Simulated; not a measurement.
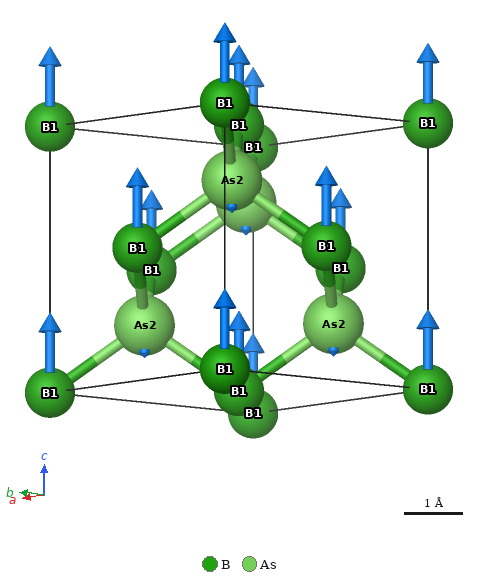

The lowest optical mode of crystalline BAs relaxed at 9 GPa, space group F-43m (No. 216), at the zone centre. The blue arrows are the displacements of the atoms (eigenvector over the root of the mass), of arbitrary overall length and sign. The picture is a ball-and-stick view of the conventional cell (4 times the calculation's cell), seen from a free direction. Lengths and directions refer to the drawn axes.

Computed with DFT PBEsol, scalar-relativistic, plane waves, PAW. Set-up: plane-wave cutoff 420 eV; k-point mesh 10 × 10 × 10; occupations fixed; target pressure 9 GPa; no spin polarisation.

Frequencies are those without the non-analytic (LO–TO) term.

Is the structure stable against all modes at this point?

Answer. Yes: this softest mode has a real frequency, and so have all others here. That speaks for this wave vector alone: the rest of the zone isn't judged here. This is the T₂ mode (triply degenerate; one member of the set is drawn) at 90.6 meV, the only optical level, infrared- and Raman-active by symmetry. The B sublattice moves against the As sublattice, along c; the kinetic energy is shared as B 87 %, As 13 %. Its infrared intensity is 3.1 (D/Å)²/amu for the set. The value is the transverse one; the longitudinal partner lies at 737 cm⁻¹.

Cost: the PBEsol phonon run behind this took 58 s of wall time on one thread of Arm Neoverse V1, with a peak memory of 0.53 GiB. Command: `dft run input.yaml --threads 1 --pin off --max-ram 3072MiB --backend cpu --events-out ev --progress --plain --runs-dir out`. The host was shared, so the time is rough. The program was a development build.
